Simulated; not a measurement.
# HfSi₃₁: single-point calculation (part 1 of 2)

The run: single-point calculation of HfSi₃₁ (defect cell, 32 atoms in the cell). Method and program: DFT PBE, scalar-relativistic, plane waves, PAW, spin-polarised.

The structure derives from an entry of the Crystallography Open Database. Figures and captions count atoms from 1; the log counts them from 0 in places.

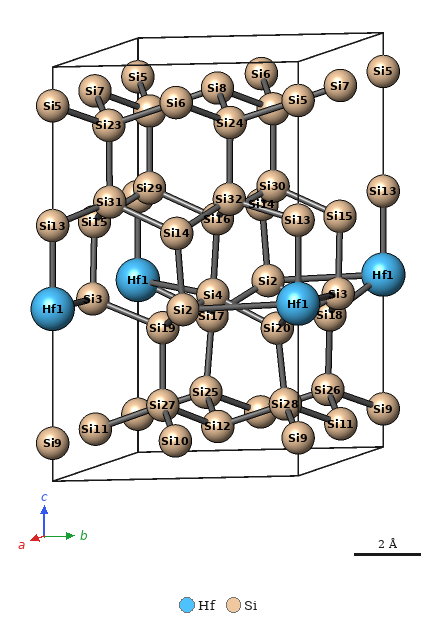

Fig. 1: The input geometry (ball-and-stick view of the cell of the calculation, seen slightly off an axis; atoms are numbered from 1 in the order of the input). An atom can appear more than once, as a periodic image.

### Results in brief

- outcome: converged
- electrons treated: 150
- free energy: −35428.1252 eV
- Fermi energy: 7.019 eV
- gap on the k-point mesh: 0.45 eV
- net moment of the cell: 0.00 μB
- integrated absolute moment: 0.00 μB
- largest force (length of the vector): 0.021 eV/Å
- hardware: 4 threads of Arm Neoverse V2, 24 GiB of memory available, shared host
- wall time: 2.5 min (CPU time 10 min)
- peak memory: 1.9 GiB

The program warns: starting moments were lost or changed. Spin–orbit coupling is left out, which matters for Hf.

### Input file
```yaml
crystal:
  lattice:
    - [7.5896, 0.0, 0.0]
    - [-3.7948, 6.572786, 0.0]
    - [0.0, 0.0, 12.7099]
  atoms:
    - { symbol: Hf, position: [-0.0002528237, -0.0005283688, 0.4159672399], spin: 0.2 }
    - { symbol: Si, position: [-0.0007070474, 0.5300597108, 0.4074723921] }
    - { symbol: Si, position: [0.5317675452, 0.000579835, 0.4074362578] }
    - { symbol: Si, position: [0.46985581, 0.4681697539, 0.407455777] }
    - { symbol: Si, position: [9.56725e-05, -0.0004942723, 0.9064068534] }
    - { symbol: Si, position: [0.0002192925, 0.5029533604, 0.9077261871] }
    - { symbol: Si, position: [0.5032979602, -0.0004884389, 0.9076413873] }
    - { symbol: Si, position: [0.4965943409, 0.4962180878, 0.9076433729] }
    - { symbol: Si, position: [4.13361e-05, -0.0004995344, 0.0917178104] }
    - { symbol: Si, position: [-0.0006511936, 0.4993428925, 0.0908235046] }
    - { symbol: Si, position: [0.5004612312, 0.0003297938, 0.0907361806] }
    - { symbol: Si, position: [0.5001782711, 0.498909578, 0.0907331978] }
    - { symbol: Si, position: [6.42881e-05, -0.0004661086, 0.6172804914], spin: 0.2 }
    - { symbol: Si, position: [0.0015154838, 0.505649867, 0.5919593735] }
    - { symbol: Si, position: [0.5049643298, -0.0018285972, 0.5919248861] }
    - { symbol: Si, position: [0.4941227804, 0.4949017821, 0.5919270837] }
    - { symbol: Si, position: [0.1460260971, 0.352259124, 0.3348223394], spin: 0.2 }
    - { symbol: Si, position: [0.2071371164, 0.8540396175, 0.3349046769], spin: 0.2 }
    - { symbol: Si, position: [0.66695607, 0.3329396474, 0.3429838057] }
    - { symbol: Si, position: [0.6473014855, 0.7924872038, 0.3345541027], spin: 0.2 }
    - { symbol: Si, position: [0.3365031264, 0.1641204634, 0.8452805785] }
    - { symbol: Si, position: [0.3334033967, 0.6662573157, 0.8436983759] }
    - { symbol: Si, position: [0.8355449497, 0.1714801292, 0.8454716939] }
    - { symbol: Si, position: [0.8280984403, 0.6629837352, 0.845441696] }
    - { symbol: Si, position: [0.1674395043, 0.3351237591, 0.1523569319] }
    - { symbol: Si, position: [0.1682360351, 0.8321102721, 0.1524236268] }
    - { symbol: Si, position: [0.6667476851, 0.3328940658, 0.1560911755] }
    - { symbol: Si, position: [0.6642855704, 0.8313016621, 0.1521401309] }
    - { symbol: Si, position: [0.341044529, 0.1654327723, 0.6599789229] }
    - { symbol: Si, position: [0.3334844396, 0.666224337, 0.6571459772] }
    - { symbol: Si, position: [0.8342862418, 0.1746200598, 0.660184213] }
    - { symbol: Si, position: [0.8251509659, 0.65865483, 0.66014928] }
magnetization:
  spin_polarized: true
basis:
  ecutwfc: 420
  fft_grid_basis: typed
kpoints:
  mp_grid: { grid: [3, 3, 1] }
hamiltonian:
  xc: pbe
  pseudopotentials: { kind: paw }
scf:
  occupations: { method: gaussian, width: 0.05 }
output:
  forces: true
  stress: false
  eigenvalues: true
  bader: true
  write_density: true
  volumetric_format: npy
  populations: true
```

Run as:
```bash
dft run input.yaml --threads 4 --pin off --max-ram 10240MiB --backend cpu --events-out ev --progress --plain --runs-dir out
```

### Log
```
Engine: dft, aarch64-unknown-linux-gnu
Pseudopotentials: kind: paw
Pseudopotential: Hf, paw, valence charge 26, recommended cutoff 420 eV (normal), Hf.paw
Pseudopotential: Si, paw, valence charge 4, recommended cutoff 420 eV (normal), Si.paw
Functional definition: PBE
  parameter kappa = 0.804
  parameter beta = 0.06672455060314922
  exchange = pbe_x(kappa = kappa, mu = beta*pi^2/3)
  correlation = pbe_c(beta = beta)
Crystal: 32 atoms, lattice volume = 634.031 Å³
Basis set: ecut = 420 eV, 12427 PW (Γ), exchange–correlation on 108×108×180 points (8 copies of the dense FFT grid, shifted against one another)
Bands: 108, of which v1, the nominal top of the filled ones, is band 75 counted from 1 (74 counted from 0)
Symmetry: 1 space group operations
Space group: P1 (ITA 1), of the structure as read, at distance tolerance 8.6e-5 Å
Magnetic group: BNS 1.1 (UNI 1), of the structure as read, at distance tolerance 8.6e-5 Å
k-points: 5 of 9 (time reversal used)
Non-local potential: Hf, projectors of the file, l = 0: 3, l = 1: 2, l = 2: 2, l = 3: 3
Non-local potential: Si, projectors of the file, l = 0: 2, l = 1: 2, l = 2: 2
PAW form: soft (Blöchl's): semilocal exchange-correlation on the pseudo side does not see the compensation charge
PAW one-centre angular grid: Hf, 590 points (default); XC on 64 Gauss nodes
PAW one-centre angular grid: Si, 110 points (default); XC on 64 Gauss nodes
Initial density: superposition of atomic densities (chi_scale 0.1, normalization cell, long waves kept (reshape's long-wave potential 0.53 eV rms))
Starting moments: Σ|m| = 1 μB on 5 of 32 sites
Initial wavefunctions: pseudopotential atomic-orbital guess
Functional: x = pbe(κ = 0.804, μ = 0.2195149727645171), c = pbe(β = 0.06672455060314922)
SCF iter   1: F=—  HF=-35424.201941 eV  |F-HF|=—  |Δ(HF+E_count)|=         —  Δρ=2.62e-2 (↑2.52e-2 ↓2.62e-2)  dr2=4.66e1  dr2_m=1.42e-2  M=0.053 μB ∫|m|=0.181 μB  β_m=0.30  ethr=3.10e-3  ⟨swp⟩=6.6  Hψ=4811  notcnv=0  defer=123
Mixer restart at iter 1: flushing history
preconditioner: auto → Resta (q_TF=auto, 2.146 Å⁻¹)  ε∞=4.9  [insulator: Δε(μ)=0.114 eV  Ē_g=8.870 eV  σ=0.050 eV  W_gap=0.89  n_scr=98 (ndim 8)  ℏωp=17.6 eV  f_vac=0.000  D(μ)=5.27/eV (n_scr^D=22)  ε∞_Penn≈4.9]
spin=Collinear: Resta preconditioning applied to the charge; magnetization (m = ρ↑ − ρ↓) channel mixes plain (no charge-response kernel on spin).
SCF iter   2: F=—  HF=-35424.943725 eV  |F-HF|=—  |Δ(HF+E_count)|=   7.42e-1  Δρ=1.83e-2 (↑1.77e-2 ↓1.83e-2)  dr2=1.10e1  dr2_m=7.65e-3  M=0.043 μB ∫|m|=0.155 μB  β_m=0.45  ethr=3.10e-3  ⟨swp⟩=3.0  Hψ=2110  notcnv=0  defer=267
SCF iter   3: F=—  HF=-35427.449793 eV  |F-HF|=—  |Δ(HF+E_count)|=    2.51e0  Δρ=8.38e-3 (↑8.17e-3 ↓8.38e-3)  dr2=2.19e0  dr2_m=1.84e-3  M=0.000 μB ∫|m|=0.065 μB  β_m=0.58  ethr=3.10e-3  ⟨swp⟩=2.2  Hψ=1862  notcnv=0  defer=267
SCF iter   4: F=—  HF=-35428.121427 eV  |F-HF|=—  |Δ(HF+E_count)|=   6.72e-1  Δρ=2.14e-3 (↑2.14e-3 ↓2.14e-3)  dr2=2.12e-1  dr2_m=2.50e-5  M=0.000 μB ∫|m|=0.017 μB  β_m=0.59  ethr=1.46e-3  ⟨swp⟩=3.0  Hψ=2099  notcnv=0  defer=262
SCF iter   5: F=—  HF=-35428.100870 eV  |F-HF|=—  |Δ(HF+E_count)|=   2.06e-2  Δρ=8.07e-4 (↑8.07e-4 ↓7.99e-4)  dr2=2.53e-2  dr2_m=9.23e-6  M=-0.000 μB ∫|m|=0.007 μB  β_m=0.57  ethr=1.41e-4  ⟨swp⟩=2.2  Hψ=1906  notcnv=0  defer=262
SCF iter   6: F=—  HF=-35428.112907 eV  |F-HF|=—  |Δ(HF+E_count)|=   1.20e-2  Δρ=4.37e-4 (↑4.34e-4 ↓4.37e-4)  dr2=5.69e-3  dr2_m=2.80e-6  M=-0.000 μB ∫|m|=0.003 μB  β_m=0.79  ethr=1.69e-5  ⟨swp⟩=2.2  Hψ=1386  notcnv=0  defer=262
SCF iter   7: F=—  HF=-35428.124359 eV  |F-HF|=—  |Δ(HF+E_count)|=   1.15e-2  Δρ=1.22e-4 (↑1.22e-4 ↓1.19e-4)  dr2=6.94e-4  dr2_m=3.34e-7  M=-0.000 μB ∫|m|=0.001 μB  β_m=0.88  ethr=3.79e-6  ⟨swp⟩=2.0  Hψ=1830  notcnv=0  defer=262
SCF iter   8: F=—  HF=-35428.124867 eV  |F-HF|=—  |Δ(HF+E_count)|=   5.08e-4  Δρ=3.43e-5 (↑3.43e-5 ↓3.37e-5)  dr2=1.27e-4  dr2_m=1.88e-8  M=-0.000 μB ∫|m|=0.000 μB  β_m=0.90  ethr=4.63e-7  ⟨swp⟩=2.0  Hψ=1727  notcnv=0  defer=262
SCF iter   9: F=—  HF=-35428.124894 eV  |F-HF|=—  |Δ(HF+E_count)|=   2.65e-5  Δρ=1.08e-5 (↑1.05e-5 ↓1.08e-5)  dr2=1.00e-5  dr2_m=2.30e-9  M=0.000 μB ∫|m|=0.000 μB  β_m=0.95  ethr=8.48e-8  ⟨swp⟩=2.0  Hψ=1286  notcnv=0  defer=262
SCF iter  10: F=—  HF=-35428.125209 eV  |F-HF|=—  |Δ(HF+E_count)|=   3.16e-4  Δρ=2.68e-6 (↑2.65e-6 ↓2.68e-6)  dr2=3.48e-7  dr2_m=3.87e-10  M=0.000 μB ∫|m|=0.000 μB  β_m=0.97  ethr=6.69e-9  ⟨swp⟩=2.0  Hψ=1830  notcnv=0  defer=262
SCF iter  11: F=—  HF=-35428.125210 eV  |F-HF|=—  |Δ(HF+E_count)|=   1.74e-7  Δρ=9.50e-7 (↑9.50e-7 ↓9.46e-7)  dr2=6.91e-8  dr2_m=7.83e-12  M=0.000 μB ∫|m|=0.000 μB  β_m=0.99  ethr=2.32e-10  ⟨swp⟩=2.0  Hψ=1830  notcnv=0  defer=262
SCF iter  12: F=-35428.125210 eV  HF=-35428.125210 eV  |F-HF|=7.57e-10  |Δ(HF+E_count)|=   3.58e-8  Δρ=3.47e-7 (↑3.47e-7 ↓3.42e-7)  dr2=6.69e-9  dr2_m=1.01e-12  M=0.000 μB ∫|m|=0.000 μB  ethr=4.61e-11  ⟨swp⟩=12.7  Hψ=6844  notcnv=0
SCF 1 converged in 12 iterations: F = -35428.125210 eV  dr2 = 6.69e-9
  greatest PAW one-centre occupation: 0.998 electrons in one spin orbital (limit 2), on the Hf atom at site 0 (counted from 0), in its partial waves of l = 0
```

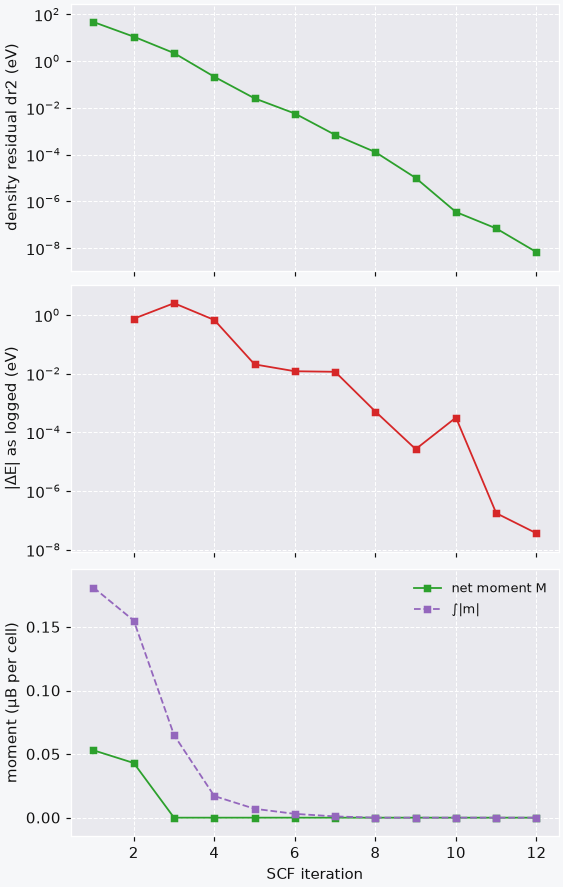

Fig. 2: Convergence of the self-consistent field: density residual dr2, size of the energy change and magnetic moment against the SCF iteration. The residual falls at every step. The net moment stays at 0.0 μB per cell, and ∫|m| falls to zero.

```
WARN: the starting moments were not kept: the SCF closed with an absolute magnetisation of 3.1e-6 μB, where they sum to 1 μB in size (5 sites). That is at most 0.1 of that sum. Measured as dr2_m measures the in/out step, that magnetisation stands 1.0e-13 eV from none, at or under the dr2_threshold of 1.0e-7 eV: it is no larger than a step whose dr2_m would equal this threshold. The system may hold no moment; this SCF shows only that its start led to no more than that. To try another start: raise the starting moments (crystal.atoms[].spin, magnetization.per_species, magnetization.initial_magnetization, or on a non-collinear deck that types none of these the spinor_matrix: blocks that start its atoms; where the total moment is fixed, keep their sum and leave initial_magnetization as it is; typed ones take the place of any that the run laid by itself, positive ones on a crystal's lanthanoids without a Hubbard term where scf.initial_density.shell_occupations: [] is typed) or, if the notice of its spin-set hold's release reads "site moments contracting" or "site moments show no strong build", lengthen the hold (scf.mixing.spin_hold: { on: { confirm: 4 } }). Each may lead to a state that holds a moment. A second SCF, from the converged charge density, with the starting moments and any scf.initial_density.shell_occupations laid on it anew, would have followed, and was not run: the deck does not ask for one (magnetization.retry_lost_moments is false, the default). To let it run, set magnetization.retry_lost_moments: true and run the deck again, where that key's refused combinations let it; where memory then withholds it, that run's warning says so.
SCF converged after 12 iterations
Magnetization: 0.0000 μB (75.0000 up, 75.0000 down)
Absolute magnetization: 0.0000 μB (∫|ρ↑−ρ↓|, with the PAW one-centre terms)
Spin contamination: 0.0000 ħ² per cell (⟨S²⟩ above its minimum at these occupations)
Per-site moments (μB) at R_I (Å): [(6.04067730800499e-8, 1.0509950839663245), (-5.46277846356084e-8, 0.9600353281705611), (-5.11511886619066e-8, 0.9600679882532678), (-4.695398806303221e-8, 0.9599834964847042), (-1.9905174006529457e-8, 0.9667954924062583), (3.1036041329128895e-9, 0.9561536523474239), (1.4041468879968866e-9, 0.9561673809563581), (-4.152085991430701e-9, 0.9561373572248207), (2.184438101389308e-8, 0.963870657710906), (2.7303587931740075e-8, 0.9570184027099629), (2.7513805755891353e-8, 0.9570784834876283), (3.051553292198622e-8, 0.9570081637604172), (-2.4133311496568484e-8, 0.9512554071595835), (3.10172060791975e-8, 0.9626099844581254), (2.3780665559120396e-8, 0.9626384772305324), (2.250722314742943e-8, 0.962588959525584), (-1.3979362289182036e-8, 0.9600353281705611), (-1.7509148900085508e-8, 0.9600679882532678), (4.3137770648818686e-8, 0.9672152321526605), (-1.7664593697741225e-8, 0.9599834964847042), (-1.7222571860140217e-9, 0.9561673809563581), (-2.6797482676829353e-8, 0.9637337473877909), (-3.5018975253178877e-9, 0.9561536523474239), (-3.1432304788625647e-10, 0.9561373572248207), (-2.931730525978843e-8, 0.9570184027099629), (-2.608152825111698e-8, 0.9570784834876283), (-3.5113831095640934e-8, 0.9645138032370464), (-2.517645907617723e-8, 0.9570081637604172), (-1.8426994311382022e-8, 0.9513168928074852), (-1.4106509556670876e-8, 0.9629094161043321), (-1.747079821945725e-8, 0.951268106601898), (-1.859301088374553e-8, 0.9512554071595835)]
Free energy (F): -35428.125210 eV
Harris-Foulkes:  -35428.125210 eV  (|F-HF|=7.57e-10)
Internal energy: -35428.125210 eV  (E = F + TS)
E sigma→0 (E₀):  -35428.125210 eV
Fermi energy:    7.018505 eV
--- Per-component energies (eV) ---
  E_band       = -82.646256
  E_kinetic    = 1690.964333
  E_local      = -10482.453354  (includes V_loc(G=0)·N_el)
  E_nonlocal   = -432.402111
  E_hartree    = 4760.694836
  E_xc         = -2016.811569
  E_vxc        = -1722.831659  (∫ρ·V_xc dr)
  E_paw        = -22826.389361  (= ΣΔE_a)
  E_vpaw       = 1342.680848  (= ΣTr[D̂ρ^β])
  E_aug_tail   = 0.000181  (compensation charges beyond the density's cutoff)
  E_ewald      = -6121.728165
  E_smearing   = -0.000000  (= −TS)
  E_closure    = -0.000000  (closes the sum)
  Σ components = -35428.125210   (vs F -35428.125210, Δ=0.00e0)
```
